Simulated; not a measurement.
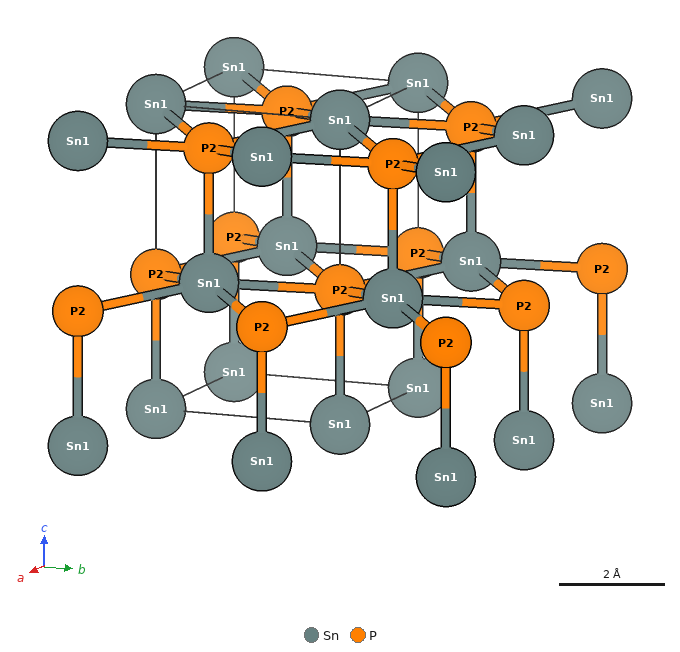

Fig. 1: The input geometry (ball-and-stick view of the cell 2 times as large as that of the calculation, set on its symmetry axes, repeated 2 × 2 × 1, seen slightly off an axis; atoms are numbered from 1 in the order of the input). An atom can appear more than once, as a periodic image.

# Single-point calculation of SnP

- system: SnP (2 atoms in the cell)
- method: DFT, PBE, all-electron datasets made for the crystal, no spin polarisation

The structure derives from an entry of the Crystallography Open Database. Figures and captions count atoms from 1; the log counts them from 0 in places.

## Log
```
hamiltonian.pseudopotentials.datasets: crystal makes datasets for this crystal and solves the spheres of its atoms anew in each pass: cutoff 260.0 eV, the density's 1040.0 eV; recipe 25d58791b1d9.33, for an error of 0.50 meV an atom under PBE, 1.0 meV for the cell; an energy difference from a run of another recipe may be off by several times the error for the cell, under r2SCAN by more, where some 0.1 meV an atom stays at smaller errors; P in spheres of 1.254 Å, 5 of its electrons in bands; Sn in spheres of 1.376 Å, 14 of its electrons in bands
Sn: output.efg is read without spin–orbit coupling, which moves field gradients at and beside such atoms by some per cent and up to a factor of two; PAW files take it under magnetization.noncollinear and magnetization.spin_orbit
Engine: dft, aarch64-unknown-linux-gnu
Pseudopotentials: kind: all_electron
Pseudopotential: Sn, paw, valence charge 14, recommended cutoff 260 eV (normal), crystal/all_electron/pbe/scalar/gaussian/Sn, Koelling and Harmon's equation, gaussian nucleus
Pseudopotential: P, paw, valence charge 5, recommended cutoff 260 eV (normal), crystal/all_electron/pbe/scalar/gaussian/P, Koelling and Harmon's equation, gaussian nucleus
Functional definition: PBE
  parameter kappa = 0.804
  parameter beta = 0.06672455060314922
  exchange = pbe_x(kappa = kappa, mu = beta*pi^2/3)
  correlation = pbe_c(beta = beta)
Crystal: 2 atoms, lattice volume = 43.758 Å³
Basis set: ecut = 260 eV, 411 PW (Γ), exchange–correlation on 48×48×48 points (8 copies of the dense FFT grid, shifted against one another)
Bands: 14, of which v1, the nominal top of the filled ones, is band 10 counted from 1 (9 counted from 0)
Symmetry: 8 space group operations
Space group: I4mm (ITA 107), of the structure as read, at distance tolerance 3.5e-5 Å
k-points: 196 of 2197 (time reversal used)
Non-local potential: Sn, projectors of the file, l = 0: 1, l = 1: 1, l = 2: 2
Non-local potential: P, projectors of the file, l = 0: 1, l = 1: 1
PAW form: soft (Blöchl's): semilocal exchange-correlation on the pseudo side does not see the compensation charge
PAW one-centre angular grid: Sn, 590 points (default); XC on its mesh's 1863 points in the sphere
PAW one-centre angular grid: P, 110 points (default); XC on its mesh's 1961 points in the sphere
Initial density: superposition of atomic densities (neutral atoms: chi_scale 0, normalization atom)
Initial wavefunctions: pseudopotential atomic-orbital guess
Functional: x = pbe(κ = 0.804, μ = 0.2195149727645171), c = pbe(β = 0.06672455060314922)
iter 1 solved again at ethr=3.55e-3 eV; its pass at ethr=1.00e-1 eV (dr2=6.74e-1 eV) is discarded
SCF iter   1: F=—  HF=-177398.623116 eV  |F-HF|=—  |Δ(HF+E_count)|=         —  Δρ=3.07e-2  dr2=7.15e-1  ethr=3.55e-3  ⟨swp⟩=3.3  Hψ=15123  notcnv=0
preconditioner: auto → Kerker (q_TF=auto, 2.374 Å⁻¹)  [metal: Δε(μ)=0.031 eV  Ē_g=17.968 eV  σ=0.050 eV  W_gap=0.15  n_scr=14 (ndim 8)  ℏωp=24.5 eV  f_vac=0.000  D(μ)=0.44/eV (n_scr^D=0)]
SCF iter   2: F=—  HF=-177398.496539 eV  |F-HF|=—  |Δ(HF+E_count)|=   1.27e-1  Δρ=1.80e-2  dr2=2.23e-1  ethr=3.55e-3  ⟨swp⟩=2.0  Hψ=5488  notcnv=0
iter 3 solved again at ethr=5.87e-5 eV; its pass at ethr=1.18e-3 eV (dr2=1.12e-2 eV) is discarded
SCF iter   3: F=—  HF=-177398.449680 eV  |F-HF|=—  |Δ(HF+E_count)|=   4.69e-2  Δρ=4.98e-3  dr2=1.12e-2  ethr=5.87e-5  ⟨swp⟩=2.0  Hψ=12262  notcnv=0
SCF iter   4: F=—  HF=-177398.447916 eV  |F-HF|=—  |Δ(HF+E_count)|=   1.76e-3  Δρ=9.02e-4  dr2=3.77e-4  ethr=5.87e-5  ⟨swp⟩=2.7  Hψ=5657  notcnv=0  defer=1
SCF iter   5: F=—  HF=-177398.448832 eV  |F-HF|=—  |Δ(HF+E_count)|=   9.16e-4  Δρ=3.30e-4  dr2=5.53e-5  ethr=1.98e-6  ⟨swp⟩=3.0  Hψ=6787  notcnv=0
SCF iter   6: F=—  HF=-177398.448879 eV  |F-HF|=—  |Δ(HF+E_count)|=   4.66e-5  Δρ=1.25e-4  dr2=7.83e-6  ethr=2.91e-7  ⟨swp⟩=3.0  Hψ=6262  notcnv=0
SCF iter   7: F=—  HF=-177398.448890 eV  |F-HF|=—  |Δ(HF+E_count)|=   1.16e-5  Δρ=3.41e-5  dr2=7.50e-7  ethr=4.12e-8  ⟨swp⟩=3.0  Hψ=5494  notcnv=0
SCF iter   8: F=—  HF=-177398.448891 eV  |F-HF|=—  |Δ(HF+E_count)|=   5.22e-7  Δρ=9.09e-6  dr2=6.40e-8  ethr=3.95e-9  ⟨swp⟩=3.0  Hψ=5530  notcnv=0
SCF iter   9: F=-177398.448891 eV  HF=-177398.448891 eV  |F-HF|=8.15e-10  |Δ(HF+E_count)|=   5.47e-9  Δρ=2.24e-6  dr2=2.39e-9  ethr=3.37e-10  ⟨swp⟩=3.0  Hψ=5766  notcnv=0
SCF 1 converged in 9 iterations: F = -177398.448890 eV  dr2 = 2.39e-9
  Residual-converged pass: ⟨swp⟩=3.0  Hψ=5137  notcnv=0  max |occ|·‖R‖ = 5.3e-6 eV (tolerance 5.3e-6 eV)  dr2=2.31e-9  dr2_onsite=9.22e-10  max |Δocc| = 2.1e-10
  greatest PAW one-centre occupation: 0.992 electrons in one spin orbital (limit 2), on the Sn atom at site 0 (counted from 0), in its partial waves of l = 2
SCF converged after 9 iterations
Free energy (F): -177398.448890 eV
Harris-Foulkes:  -177398.448890 eV  (|F-HF|=8.15e-10)
Internal energy: -177398.445809 eV  (E = F + TS)
E sigma→0 (E₀):  -177398.447350 eV
Entropy (-TS):   -0.003081 eV (-1.541 meV/atom)
Past the cutoff: the bands carry plane waves up to 1.75 times it, of which those up to 1.5 times it add -0.000145 eV an atom, each by itself; the spheres take 0.000251 eV an atom off the energy for waves past 1.75 times it
By the cutoff:   a pressure is off by up to 0.006 GPa (1.2 times the spheres' own share and the shells' term, over an atom's volume, and 0.004 GPa: a bound that held against runs at twice the plane waves)
Past the cutoffs: a stress includes 0.0003 GPa for waves and charges beyond them, in addition to the slope of what the spheres take
In the spheres:  the bands' charges fall short by 6.9e-7 e at most (sound up to 1e-3)
Fermi energy:    12.303929 eV
--- Per-component energies (eV) ---
  E_band       = -30.488192
  E_kinetic    = 171.249613
  E_local      = -1070.796059  (includes V_loc(G=0)·N_el)
  E_nonlocal   = 179.230130
  E_hartree    = 516.198161
  E_xc         = -110.953266
  E_vxc        = -139.055291  (∫ρ·V_xc dr)
  E_paw        = -178981.588562  (= ΣΔE_a)
  E_vpaw       = -3595.942043  (= ΣTr[D̂ρ^β])
  E_ewald      = -1494.215738
  E_smearing   = -0.003081  (= −TS)
  E_closure    = 3392.429913  (closes the sum)
  Σ components = -177398.448890   (vs F -177398.448890, Δ=0.00e0)
  The terms above E_closure are by the made datasets' own strengths, without shells solved beside the bands.
--- Forces (eV/Å), atoms counted from 1 ---
  atom   1  Sn    -0.00000000    -0.00000000     0.03988282
  atom   2  P      0.00000000     0.00000000    -0.03987927
  max |Σ_I F_I| component: 3.55e-6 eV/Å
--- Stress (GPa, compression-positive) ---
        2.704475       0.000000      -0.000000
        0.000000       2.704475       0.000000
       -0.000000       0.000000       1.734584
  P = ⅓ Tr σ = 2.3812 GPa (23.812 kbar)
--- PAW observables at the nuclei: V_zz in 10²¹ V/m², potentials from the cell's mean, atoms counted from 1 ---
  atom   1  Sn V_zz =    -1.016704   η = 0.0000   by run symmetry: allowed
            electrostatic potential = -8173.010340 V   contact ρ = 1236308.527444 e/Å³
  atom   2  P  V_zz =    -2.296493   η = 0.0000   by run symmetry: allowed
            electrostatic potential = -1497.432023 V   contact ρ = 16038.082303 e/Å³
--- Band table (eV; the first three rows and the last of 196) ---
  k-point 0: bands = ["-9.2606", "-9.2537", "-9.2451", "-9.2336", "-9.2336", "-0.8451", "10.5007", "10.7924", "10.7924", "11.3741", "16.4743", "17.2987"]
  k-point 1: bands = ["-9.2594", "-9.2502", "-9.2473", "-9.2347", "-9.2319", "-0.7367", "9.2940", "10.5855", "11.1852", "12.1936", "16.2692", "16.9097"]
  k-point 2: bands = ["-9.2597", "-9.2509", "-9.2408", "-9.2374", "-9.2272", "-0.4126", "8.1850", "10.0795", "10.7016", "13.5904", "15.3398", "16.2326"]
  k-point 195: bands = ["-9.3001", "-9.2640", "-9.2351", "-9.2002", "-9.1993", "1.6253", "5.4319", "7.9959", "9.1708", "9.8207", "15.3302", "19.7995"]
```

This output came from the following input.

## Input
```yaml
crystal:
  lattice:
    - [-1.9155, 1.9155, 2.9815]
    - [1.9155, -1.9155, 2.9815]
    - [1.9155, 1.9155, -2.9815]
  atoms:
    - { symbol: Sn, position: [0.0, 0.0, 0.0] }
    - { symbol: P, position: [0.4414160657, 0.4414160657, 0.0] }
kpoints:
  mp_grid: { grid: [13, 13, 13] }
scf:
  occupations: { method: fermi_dirac, width: 0.05 }
hamiltonian:
  xc: pbe
  pseudopotentials: { kind: all_electron, datasets: crystal }
output:
  forces: true
  stress: true
  eigenvalues: true
  efg: { contact_densities: true }
basis:
  xc_grid: 2
```

Launched with:
```bash
dft run input.yaml --threads 1 --pin off --max-ram 2048MiB --backend cpu --events-out ev --progress --plain --runs-dir out
```

## Summary

| quantity | value |
| --- | --- |
| outcome | converged |
| space group (tolerance 0.01 Å) | I4mm (107) |
| electrons in bands (core shells apart) | 19 |
| free energy | −177398.4489 eV |
| Fermi energy | 12.304 eV |
| pressure | 2.38 GPa |
| largest force (length of the vector) | 0.040 eV/Å |
| hardware | 1 thread of Arm Neoverse V1, 24 GiB of memory available, shared host |
| wall time | 29 s |
| peak memory | 0.62 GiB |

Settings chosen away from the usual ones: basis.xc_grid = 2. Warnings of the run: the field gradients leave out spin–orbit coupling.
